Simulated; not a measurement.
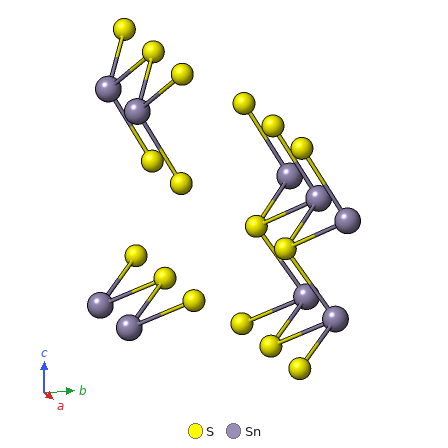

System: O on a slab of content SnS₂. The picture shows the clean slab (repeated in the plane, vacuum cut away).

The given structure:
```xyz
9
Lattice="3.6513 0.0000 0.0000 0.0000 6.0589 0.0000 0.0000 0.0000 25.4323" Properties=species:S:1:pos:R:3 pbc="T T T"
S     0.0000    4.5851    8.5000
Sn    1.8256    0.0000    9.5542
S     0.0000    1.4738   10.6081
S     1.8256    4.5851   11.6622
Sn    0.0000   -0.0679   12.7416
S     1.8256    1.5263   13.6859
S     0.0000    4.6471   14.9074
Sn    1.8256    0.2345   15.8372
S     0.0000    1.1307   17.2103
```

Method: adsorption at several starting sites on a slab cut from the named crystal, one adsorbate a surface cell, the lower planes held, the adsorption energy counts from the clean slab and the free, spin-polarised adsorbate, negative where bound, plane waves with PAW datasets, Γ-centred k mesh. Level: PBEsol, collinear spin.

```
                   setting             value
           crystal formula              SnS2
crystal space group number               164
            Miller index h                 1
            Miller index k                 0
            Miller index l                 0
                 top plane                 S
              bottom plane                 S
                    planes                 9
              surface cell            (1, 1)
     slab thickness as cut            8.43 Å
                    vacuum              17 Å
              surface area          22.12 Å²
               wave cutoff            420 eV
                    k mesh             7×5×1
               occupations          Gaussian
            smearing width           0.05 eV
                  boundary  dipole corrected
                 adsorbate                 O
```

Sites are named by a rule of distances and placed in fractions of the cell vectors a and b; the slab's top layers relax too; key: 1 = top site at (0.00, 0.19); 2 = bridge site at (0.50, 0.19); 3 = hollow over site at (0.50, 0.04).

Predict the adsorption energy of each starting site.

The adsorbate slid sideways from no. 3 (by 0.5 Å). Among these starts the lowest is no. 1, at −3.771 eV; the next, no. 2, is 1.023 eV higher.

```
starting site  adsorption energy (eV)  height over highest slab atom (Å)  lateral move (Å)  dipole change (e Å)
        no. 1                  -3.771                              1.483              0.34               -0.125
        no. 2                  -2.748                              0.314              0.30               -0.007
        no. 3                  -2.748                              0.308              0.53               -0.008
```

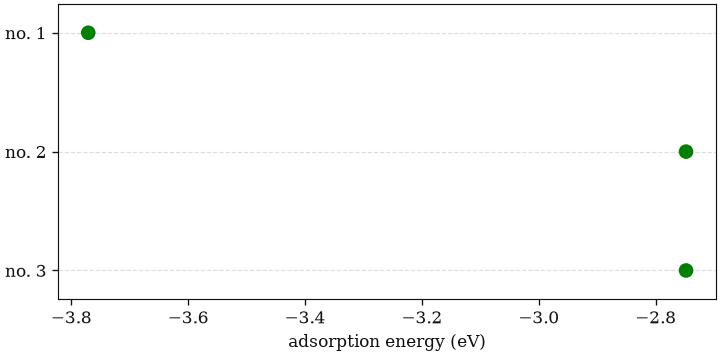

Keep in mind: a crossing between the sampled k points may be missed; odd k mesh can miss points on the zone edge; starting moments lost; xc potential rough in thin density.

Timing: 4 timed runs behind this (PBEsol relaxation; inputs of 9 to 10 atoms) needed 3 to 3.6 min of wall time each, on 2 threads of AMD EPYC 9R45 (Zen 5) or Arm Neoverse V1. Launch command: `dft run input.yaml --threads 2 --pin off --max-ram 5120MiB --backend cpu --events-out ev --progress --plain --runs-dir out`. The hosts were shared, so the times are rough. The program was a development build.
